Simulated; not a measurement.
System: CdS, space group F-43m (No. 216).

The given structure:
```
CELL_PARAMETERS angstrom
0.00000 2.94295 2.94295
2.94295 0.00000 2.94295
2.94295 2.94295 0.00000
ATOMIC_POSITIONS crystal
Cd 0.00000 0.00000 0.00000
S 0.75000 0.75000 0.75000
```

One of the inputs:
```
crystal:
  lattice:
    - [0.0, 2.9429534649, 2.9429534649]
    - [2.9429534649, 0.0, 2.9429534649]
    - [2.9429534649, 2.9429534649, 0.0]
  atoms:
    - { symbol: Cd, position: [0.0, 0.0, 0.0] }
    - { symbol: S, position: [0.75, 0.75, 0.75] }
kpoints:
  mp_grid: { grid: [7, 7, 7] }
  band_path:
    path:
      - [0.0, 0.0, 0.0]
      - [-0.5, -0.5, 0.0]
      - [-0.375, -0.375, 0.25]
      - [-0.375, 0.0, 0.375]
      - [0.0, 0.0, 0.0]
      - [0.0, 0.0, 0.5]
      - [-0.5, -0.25, 0.25]
      - [-0.5, -0.5, 0.0]
    npoints: 8
scf:
  occupations: { method: fermi_dirac, width: 0.02 }
hamiltonian:
  xc: pbe
  pseudopotentials: { kind: all_electron, lapw: { basis_error: 0.0005 } }
output:
  forces: true
  stress: true
  eigenvalues: true
  populations: true
  dos: { projected: true, de: 0.2, e_range: [-14, 8] }
```

Run as:
```bash
dft run input.yaml --threads 1 --pin off --max-ram 2048MiB --backend cpu --events-out ev --progress --plain --runs-dir out
```

Method: periodic Kohn-Sham DFT of a crystal at fixed atoms, scaled to the stated factor times the given cell, energy less spherical unpolarised free atoms. Level: PBE.

- method: all-electron LAPW
- relativity: scalar
- k mesh: 7×7×7
- occupations: Fermi–Dirac
- smearing width: 0.02 eV
- basis error target: 0.5 (meV/atom)
- nucleus: Gaussian

V(given) is 25.49 Å³/atom.

Describe the result: the energy less free atoms against V/V(given). The V/V(given) takes the values 0.96, 0.98, 1.00, 1.02, 1.04.

A third-order Birch–Murnaghan fit gives V0 = 26.03 Å³/atom, B0 = 53.6 GPa and B′ = 4.4. The energy less free atoms is −3.0571 eV/atom at V/V(given) 0.96 and −3.0733 eV/atom at 1.04; the lowest computed point is at V/V(given) 1.02 (−3.0747 eV/atom).

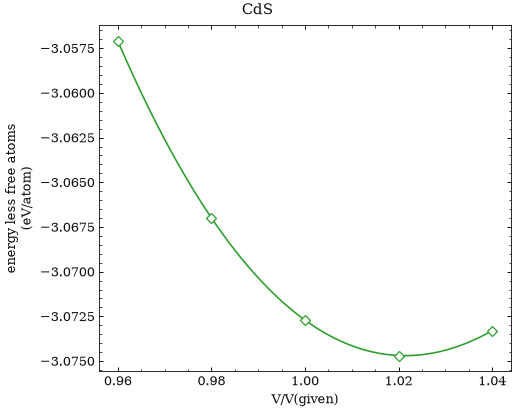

Run times: 5 timed runs behind this (inputs of 2 atoms) needed 10 to 16 s of wall time each (median 11 s), on one thread (processor not recorded). The program was a development build.
